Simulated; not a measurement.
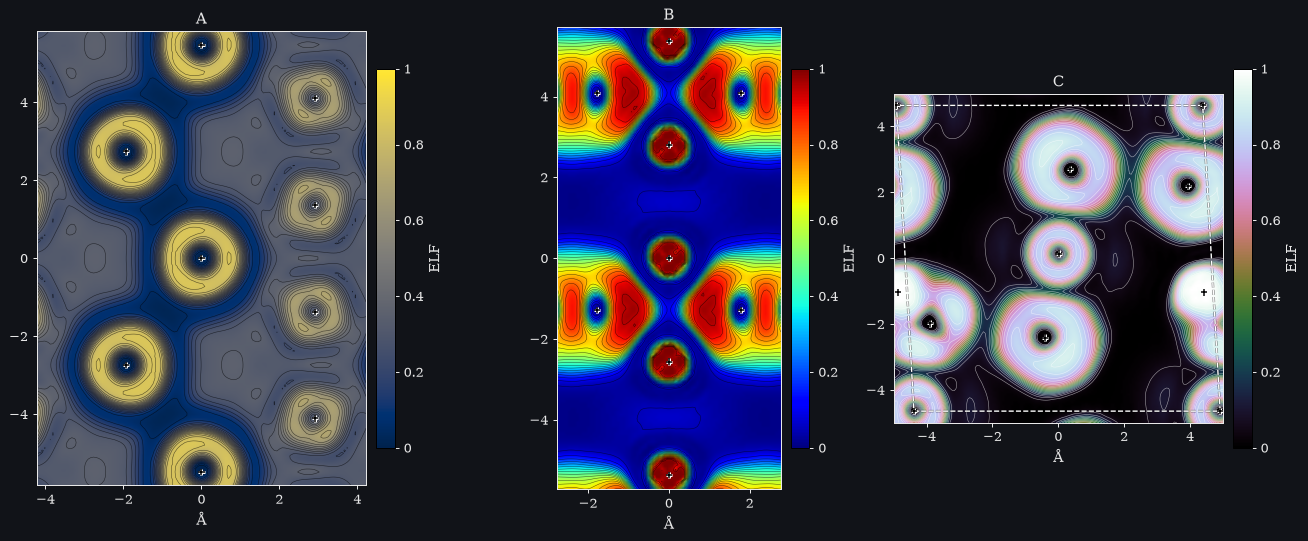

The electron localisation function of 3 systems, each on a plane through atoms (crosses mark nuclei in the plane).

Computed with an electronic-structure code, DFT PBE, scalar-relativistic, plane waves, PAW.

System 1: Zr$_{8}$HS$_{16}$ (cell charge +1, with a compensating background) (cell with a defect), the (001) plane of the calculation cell. 

```
Zr S H
1.0
     0.00000    6.38297   -6.75791
     0.00000    6.38297    6.75791
     7.37042   -6.38297    0.00000
Zr S H
8 16 1
Direct
  0.99226 0.98642 0.00014
  0.12787 0.11862 0.73557
  0.24480 0.25463 0.49679
  0.39239 0.38339 0.26476
  0.49439 0.50158 0.00013
  0.61264 0.63195 0.75175
  0.74816 0.75798 0.50349
  0.86120 0.88026 0.24861
  0.81051 0.60657 0.25063
  0.93030 0.72272 0.00011
  0.06372 0.85823 0.75420
  0.18441 0.97483 0.48983
  0.30967 0.10430 0.24609
  0.43488 0.22694 0.00020
  0.56004 0.35617 0.74967
  0.69462 0.48519 0.51049
  0.06058 0.27338 0.00007
  0.17892 0.39789 0.74778
  0.30355 0.52683 0.49563
  0.43128 0.65034 0.25250
  0.54825 0.77779 0.00023
  0.68274 0.90523 0.75397
  0.80815 0.03132 0.50467
  0.92891 0.15134 0.24636
  0.96082 0.37440 0.99960
```

System 2: LiC, the (100) plane of the conventional cell. Space group Immm.

System 3: SrIr$_{2}$, the (101) plane of the conventional cell. Space group Fd-3m; computed without spin polarisation.

```
CELL_PARAMETERS angstrom
7.74565 0.00000 0.00000
0.00000 7.74565 0.00000
0.00000 0.00000 7.74565
ATOMIC_POSITIONS crystal
Sr 0.50000 0.00000 0.00000
Sr 0.00000 0.50000 0.00000
Sr 0.00000 0.00000 0.50000
Sr 0.50000 0.50000 0.50000
Sr 0.75000 0.25000 0.25000
Sr 0.25000 0.75000 0.25000
Sr 0.25000 0.25000 0.75000
Sr 0.75000 0.75000 0.75000
Ir 0.12500 0.12500 0.12500
Ir 0.62500 0.62500 0.12500
Ir 0.62500 0.12500 0.62500
Ir 0.12500 0.62500 0.62500
Ir 0.12500 0.37500 0.37500
Ir 0.62500 0.87500 0.37500
Ir 0.62500 0.37500 0.87500
Ir 0.12500 0.87500 0.87500
Ir 0.37500 0.37500 0.12500
Ir 0.87500 0.87500 0.12500
Ir 0.87500 0.37500 0.62500
Ir 0.37500 0.87500 0.62500
Ir 0.37500 0.12500 0.37500
Ir 0.87500 0.62500 0.37500
Ir 0.87500 0.12500 0.87500
Ir 0.37500 0.62500 0.87500
```

Match each panel to its system.

Panel A is system 3, SrIr$_{2}$: the plane holds Sr and Ir. Ir–Ir (2.74 Å): the ELF is about 0.35 at the midpoint. Panel B is system 2, LiC: the plane holds Li and C. Li–C (2.20 Å): the ELF peaks at about 0.95 in the valence shell of C, 0.8 Å from its nucleus, and is about 0.85 at the midpoint. Panel C is system 1, Zr$_{8}$HS$_{16}$: the plane holds Zr, S and H. S–H (1.36 Å): the ELF climbs to about 1 towards the hydrogen, as it does in any bond to H: a covalent bond by its length.

Wall-clock times: PBE cell relaxation (4 atoms), 5.4 s on 4 threads of AMD EPYC 7R13 (Zen 3); PBE single point (6 atoms), 32 s on 2 threads of Arm Neoverse V2; PBE relaxation (25 atoms), 2.4 min on 4 threads of Arm Neoverse V2. Launch command of the longest: `dft run input.yaml --threads 4 --pin off --max-ram 8192MiB --backend cpu --events-out ev --progress --plain --runs-dir out`. The times give a sense of scale, and aren't a controlled comparison. The hosts were shared, and the program was a development build.
